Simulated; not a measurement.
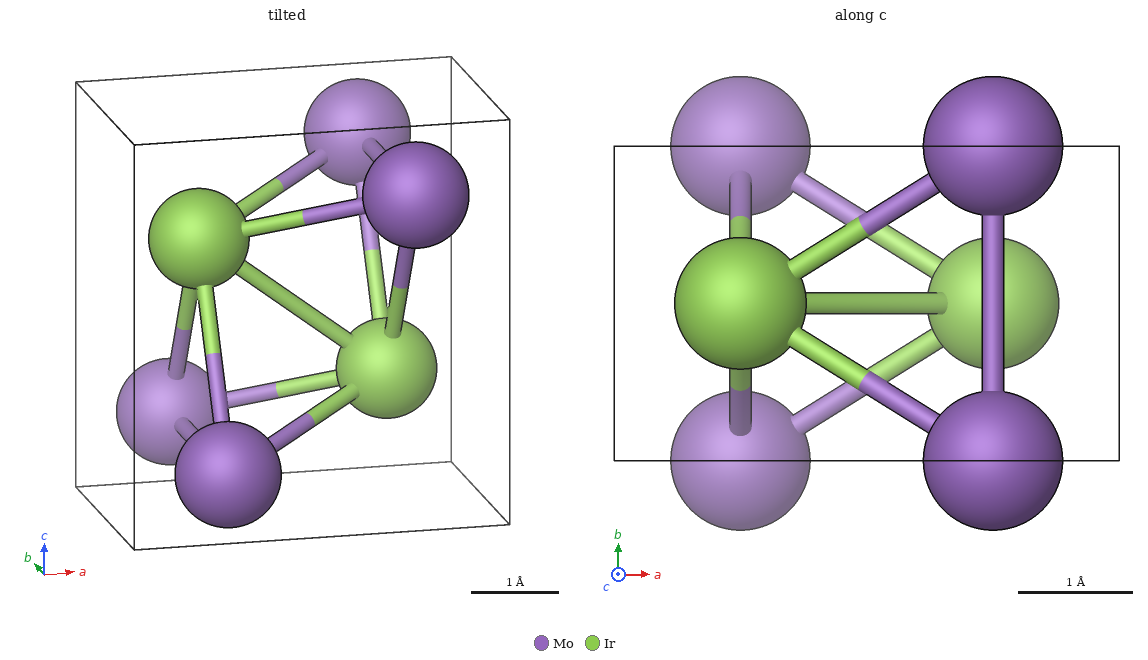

The figure gives a ball-and-stick picture of the atoms, viewed slightly off an axis and along the c axis. The edges of the conventional unit cell are marked.

MoIr, space group Pmma (No. 51), a = 4.456 Å, b = 2.773 Å, c = 4.843 Å, α = 90.00°, β = 90.00°, γ = 90.00°. The structure comes from a structure as deposited in the Crystallography Open Database. Earlier steps of the study may have refined or changed the cell and positions. It went into a calculation with the program.

This one geometry was computed with an electronic-structure code (DFT, plane waves, PAW) at four levels of theory: PBE with spin-orbit coupling, PBE, LDA and r2SCAN.

Which level gives the highest pressure at this volume, and what does that say about its equilibrium volume?

Highest: PBE with spin-orbit coupling (0.1 GPa) and PBE (0.0 GPa), which points to the largest equilibrium volume. Lowest, with the smallest volume: LDA (-14.7 GPa). Levels within 0.5 GPa of each other can't be told apart.

How does the band gap change with the level of theory?

All levels give a metal.

Collect the results in a table.

| level | cutoff (eV) | k-mesh of the run's cell | gap (eV) | pressure (GPa) |
| --- | --- | --- | --- | --- |
| PBE with spin-orbit coupling | 420 | 10×16×10 | metal | 0.1 |
| PBE | 420 | 10×16×10 | metal | 0.0 |
| LDA | 420 | 10×16×10 | metal | -14.7 |
| r2SCAN | 500 | 10×16×10 | metal | -5.1 |

Gaps are taken on the k-mesh, the band path or extra points of each run.

Wall times with 4 atoms in the input: LDA single point, 1.9 min; r2SCAN single point, 3.7 min; PBE single point, 5.8 min; PBE single point with spin-orbit coupling, 6.8 min. They ran on one thread of Intel Xeon at 2.5 GHz (Skylake/Cascade Lake), where recorded. This isn't a like-for-like benchmark. Some hosts were shared, so the times are rough. The program was a development build.
